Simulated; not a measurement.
Take the following structure.

```cif
data_structure
_symmetry_space_group_name_H-M 'I 4 m m'
_symmetry_Int_Tables_number 107
_cell_length_a 4.0691
_cell_length_b 4.0691
_cell_length_c 5.7546
_cell_angle_alpha 90.000
_cell_angle_beta 90.000
_cell_angle_gamma 90.000
_cell_volume 95.28
loop_
_atom_site_label
_atom_site_type_symbol
_atom_site_symmetry_multiplicity
_atom_site_Wyckoff_symbol
_atom_site_fract_x
_atom_site_fract_y
_atom_site_fract_z
_atom_site_occupancy
In1 In 2 a 0.00000 0.00000 0.48436 1
As1 As 2 a 0.00000 0.00000 0.00000 1
```

Summarise the structure in words.

Answer. The compound is InAs. The atoms follow space group I4mm (No. 107); the Bravais lattice is body-centred tetragonal. It has 4 atoms to the cell (2 In, 2 As). Each In atom has six As in a distorted octahedral arrangement at 2.79 to 2.97 Å around it. Each As atom has six In in a distorted octahedral arrangement at 2.79 to 2.97 Å around it. The bonds build a three-dimensional framework.

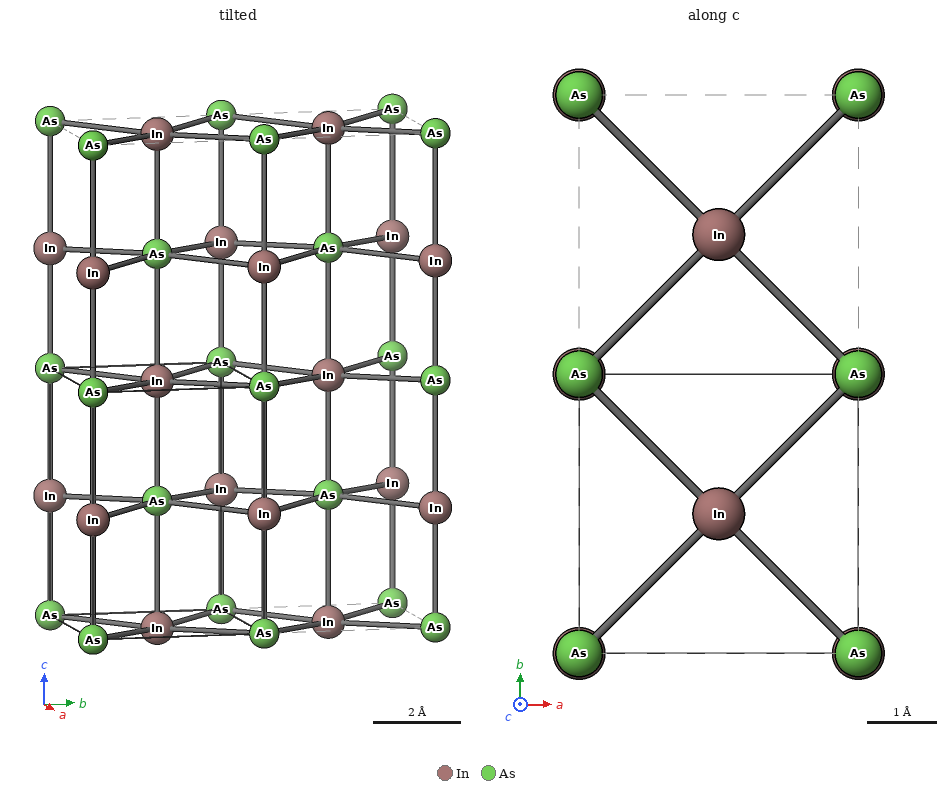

Structure drawing (ball-and-stick), viewed slightly off an axis and along the c axis. The drawing covers 1×2×2 cells, and the solid lines enclose one conventional unit cell.

The cell started as a structure listed in the Materials Project. The cell was then strained or its atoms displaced on purpose. A calculation with the program used it as input.

The PBEsol single point behind this (2 atoms in its input) took 32 s on one thread (processor not recorded). Command: `dft run input.yaml --threads 1 --pin off --max-ram 1331MiB --backend cpu --events-out ev --progress --plain --runs-dir out`. The program was a development build.
